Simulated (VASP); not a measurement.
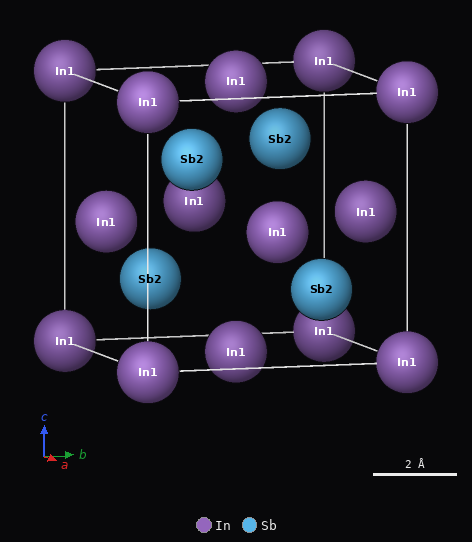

Fig. 1: The structure as given in the input (spheres-only view of the cell 4 times as large as that of the calculation, set on its symmetry axes, seen slightly off an axis; atoms are numbered from 1 in the order of the input).

## InSb: one change and its effect

System: InSb (F-43m, 2 atoms in the cell).
Method of run A: Kohn-Sham DFT of a periodic cell, PBEsol, VASP PAW PBE potentials, recommended, no spin polarisation (VASP 6.6.1).

The structure derives from a Materials Project entry. 

### INCAR, run A
```
SYSTEM = InSb
PREC = Accurate
ENCUT = 600
EDIFF = 1E-7
ISMEAR = 0
SIGMA = 0.1
LREAL = .False.
LASPH = .True.
NELM = 80
ALGO = Normal
ISIF = 3
LWAVE = .False.
LCHARG = .False.
GGA = PS
IBRION = 2
NSW = 90
EDIFFG = -0.005
```

### KPOINTS, run A
```
Automatic mesh
0
Gamma
  12 12 12
  0 0 0
```

### POSCAR, run A
```
InSb
1.0
    0.0000000000      3.3166107100      3.3166107100
    3.3166107100      0.0000000000      3.3166107100
    3.3166107100      3.3166107100      0.0000000000
In Sb
1 1
Direct
    0.0000000000      0.0000000000      0.0000000000
    0.7500000000      0.7500000000      0.7500000000
```

Command:
```bash
cat potpaw_PBE.64/In_d/POTCAR potpaw_PBE.64/Sb/POTCAR > POTCAR
mpirun -np 1 vasp_std > vasp.out
```

Hardware: 1 thread of Intel Xeon (Granite Rapids), 192 GiB of memory available, shared host.

### OSZICAR and lines of OUTCAR (run A)
```
N       E                     dE             d eps       ncg     rms          rms(c)
DAV:   1     0.111893848420E+03    0.11189E+03   -0.86062E+03  1872   0.150E+03
DAV:   2    -0.217020910527E-01   -0.11192E+03   -0.10963E+03  1927   0.316E+02
DAV:   3    -0.758991788268E+01   -0.75682E+01   -0.74765E+01  2455   0.881E+01
DAV:   4    -0.779915888599E+01   -0.20924E+00   -0.20915E+00  2221   0.171E+01
DAV:   5    -0.780837481822E+01   -0.92159E-02   -0.92157E-02  2709   0.296E+00    0.360E+00
DAV:   6    -0.769746068603E+01    0.11091E+00   -0.20167E-01  2645   0.794E+00    0.204E+00
DAV:   7    -0.767835743157E+01    0.19103E-01   -0.65383E-02  2392   0.295E+00    0.588E-01
[...]
DAV:   1    -0.773027649053E+01   -0.30698E-01   -0.75201E-01  2357   0.178E+01    0.103E+00
DAV:   2    -0.770562236896E+01    0.24654E-01   -0.53782E-02  2257   0.525E+00    0.385E-01
DAV:   3    -0.770142778323E+01    0.41946E-02   -0.13262E-02  2507   0.236E+00    0.178E-01
DAV:   4    -0.770133979052E+01    0.87993E-04   -0.42784E-04  1912   0.217E-01    0.117E-01
DAV:   5    -0.770126517559E+01    0.74615E-04   -0.61654E-05  2321   0.766E-02    0.550E-02
DAV:   6    -0.770125298650E+01    0.12189E-04   -0.17477E-05  2626   0.458E-02    0.831E-03
DAV:   7    -0.770125358102E+01   -0.59451E-06   -0.11455E-06  2337   0.195E-02    0.299E-03
DAV:   8    -0.770125387306E+01   -0.29204E-06   -0.30725E-07  1857   0.101E-02    0.365E-04
DAV:   9    -0.770125388831E+01   -0.15248E-07   -0.20637E-08   946   0.120E-03
   3 F= -.77012539E+01 E0= -.77011802E+01  d E =-.231771E-01
[... from OUTCAR:]
  free energy    TOTEN  =        -7.70125389 eV
  energy without entropy =       -7.70110656  energy(sigma->0) =       -7.70118022
 E-fermi :   4.8162     XC(G=0):  -8.7871     alpha+bet :-10.0407
  free  energy   TOTEN  =        -7.7012538883 eV
  energy  without entropy=       -7.7011065570  energy(sigma->0) =       -7.70118022
```

The input of run B differs as follows (lines with − go, lines with + come):
```diff
-ENCUT = 600
+ENCUT = 300
```

How does run B compare with run A?

The free energy of run B is 2.2 meV per atom lower, which measures how much it depends on this numerical setting. The volume per atom goes from 34.66 to 34.46 Å³. The number of SCF iterations is the same. On the same kind of shared host run B took about 0.28 times as long.

### OSZICAR and lines of OUTCAR (run B)
```
N       E                     dE             d eps       ncg     rms          rms(c)
DAV:   1     0.919528742614E+02    0.91953E+02   -0.59695E+03  1872   0.890E+02
DAV:   2    -0.238238512055E+01   -0.94335E+02   -0.92515E+02  2032   0.256E+02
DAV:   3    -0.767777720872E+01   -0.52954E+01   -0.52677E+01  2427   0.696E+01
DAV:   4    -0.780121226427E+01   -0.12344E+00   -0.12338E+00  2291   0.130E+01
DAV:   5    -0.780596733245E+01   -0.47551E-02   -0.47550E-02  2596   0.192E+00    0.360E+00
DAV:   6    -0.769683918326E+01    0.10913E+00   -0.19011E-01  2588   0.734E+00    0.205E+00
DAV:   7    -0.767736828654E+01    0.19471E-01   -0.64319E-02  2395   0.281E+00    0.580E-01
[...]
DAV:   1    -0.773875047962E+01   -0.34977E-01   -0.84100E-01  2337   0.186E+01    0.110E+00
DAV:   2    -0.771068673950E+01    0.28064E-01   -0.59231E-02  2257   0.541E+00    0.411E-01
DAV:   3    -0.770588679034E+01    0.47999E-02   -0.14903E-02  2487   0.246E+00    0.195E-01
DAV:   4    -0.770578609999E+01    0.10069E-03   -0.42691E-04  1932   0.206E-01    0.130E-01
DAV:   5    -0.770570391795E+01    0.82182E-04   -0.75033E-05  2276   0.786E-02    0.571E-02
DAV:   6    -0.770569209866E+01    0.11819E-04   -0.19743E-05  2616   0.470E-02    0.105E-02
DAV:   7    -0.770569291914E+01   -0.82048E-06   -0.12183E-06  2376   0.184E-02    0.285E-03
DAV:   8    -0.770569316440E+01   -0.24527E-06   -0.28097E-07  1880   0.917E-03    0.489E-04
DAV:   9    -0.770569313572E+01    0.28689E-07   -0.23073E-08  1006   0.112E-03
   3 F= -.77056931E+01 E0= -.77056199E+01  d E =-.286325E-01
[... from OUTCAR:]
  free energy    TOTEN  =        -7.70569314 eV
  energy without entropy =       -7.70554665  energy(sigma->0) =       -7.70561989
 E-fermi :   4.8767     XC(G=0):  -8.8121     alpha+bet :-10.0995
  free  energy   TOTEN  =        -7.7056931357 eV
  energy  without entropy=       -7.7055466521  energy(sigma->0) =       -7.70561989
```

### The two runs side by side

```csv
quantity,run A,run B
outcome,converged,converged
free energy per atom (eV),−3.8506,−3.8528
gap on the mesh (eV),0.00,0.00
pressure (GPa),0.00,0.00
volume per atom (Å³),34.66,34.46
largest force (eV/Å),0.000,0.000
SCF iterations,32,32
irreducible k-points,72,72
```

For run B: The volume changed by more than 5 % on the plane waves of the start, so the result carries a basis error; a second relaxation from the end is advised.

Of two timed runs behind this (PBEsol cell relaxation; inputs of 2 atoms), the shorter took 35 s of wall time and the longer 2.1 min, on one MPI rank of Intel Xeon 6975P-C (Granite Rapids). The machines were shared, so the times are rough.
